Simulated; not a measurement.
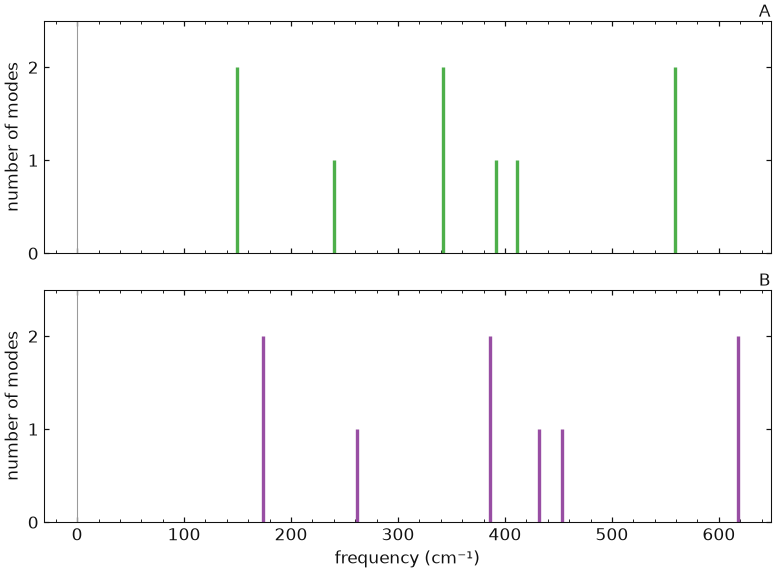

The figure compares two calculations of the zone-centre optical phonon frequencies (the three acoustic modes are left out). The first is for SnO, space group P4/nmm (No. 129).

Structure:
```
CELL_PARAMETERS angstrom
3.62683 0.00000 0.00000
0.00000 3.62683 0.00000
0.00000 0.00000 4.14947
ATOMIC_POSITIONS crystal
Sn 0.00000 0.50000 0.28072
Sn 0.50000 0.00000 0.71928
O 0.00000 0.00000 0.00000
O 0.50000 0.50000 0.00000
```

Computed with an electronic-structure code: harmonic phonon frequencies at the zone centre with atoms at rest in the given cell, without the long-range term of polar modes, the three translations left out, imaginary frequencies are negative; plane waves with PAW datasets, Γ-centred k mesh. Level: PBEsol, no spin polarisation.

- wave cutoff: 420 eV
- k mesh: 12×12×10
- occupations: Fermi–Dirac
- smearing width: 0.15 eV
- pressure: 18 GPa
- phonon method: linear response

In the second, the cell is compressed by 9.1 % in volume, to 12.40 Å³/atom, with shape and atoms relaxed (pressure 35 GPa against 18).

Which of A and B is the second calculation, and what did the change do?

B. The highest mode rises from 559.1 to 617.7 cm⁻¹ (+10 %) and the lowest optical mode rises from 149.2 to 173.9 cm⁻¹ (+17 %). The shift of the highest mode amounts to a Grüneisen parameter of 1.04.

For both, limits of the calculation: metal sensitive to the k mesh.

Of two timed runs behind this (PBEsol phonon), the shorter took 1.8 min of wall time and the longer 2.1 min, on one thread of Intel Xeon Platinum 8488C (Sapphire Rapids). Launch command: `dft run input.yaml --threads 1 --pin off --max-ram 3072MiB --backend cpu --events-out ev --progress --plain --runs-dir out`. The hosts were shared with other jobs. The program was a development build.
